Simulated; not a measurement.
Read the following structure.

```
Ti O
1.0
     4.62500    0.00000    0.00000
     0.00000    4.62500    0.00000
     0.00000    0.00000    2.95891
Ti O
2 4
Direct
  0.00000 0.00000 0.00000
  0.50000 0.50000 0.50000
  0.19526 0.19526 0.50000
  0.30474 0.69526 0.00000
  0.69526 0.30474 0.00000
  0.80474 0.80474 0.50000
```

### Characterise the structure given above.

The stoichiometry is TiO₂. The symmetry is that of P4_2/mnm (No. 136), on a primitive tetragonal lattice. The arrangement is known as rutile. One cell contains 2 Ti, 4 O, 6 atoms in all. The polyhedra are TiO6 octahedra; they share corners and edges. Ti is linked to six O in a distorted octahedral arrangement at 1.95 to 1.99 Å. O bonds to three Ti at 1.95 to 1.99 Å. Some metal-metal contacts may not be counted. The bonds build a three-dimensional framework.

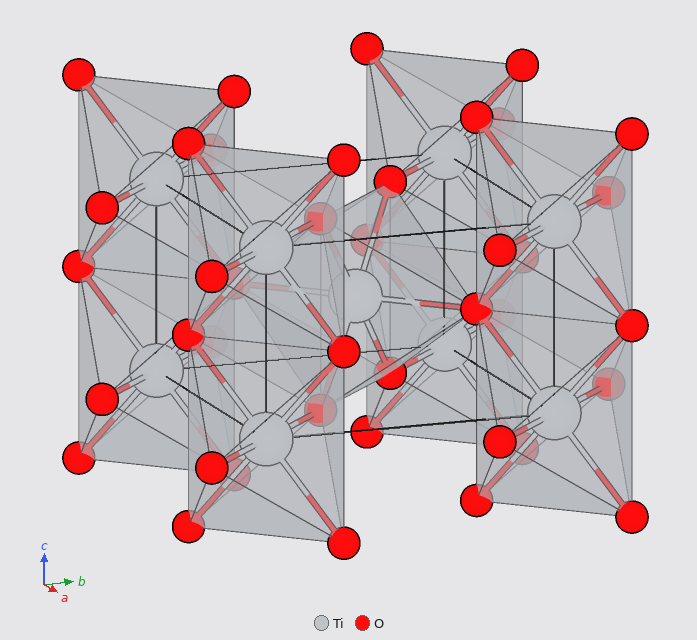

The figure gives a polyhedral picture of the atoms, viewed slightly off an axis. The parallelepiped is the conventional unit cell. Some neighbours outside the box are added. Colours: titanium light grey, oxygen red.

The structure comes from a structure listed in the Materials Project. Earlier steps of the study may have refined or changed the cell and positions. It was the input of a calculation with the program.

The run behind this (6 atoms in its input, 2 SCF iterations) needed 7.2 s (wall time) on one thread of Intel Xeon 6975P-C (Granite Rapids), with a peak memory of 0.44 GiB. Launch command: `dft run input.yaml --threads 1 --pin off --max-ram 2560MiB --backend cpu --events-out ev --progress --plain --runs-dir out`. The host was shared, so the time is rough. The program was a development build.
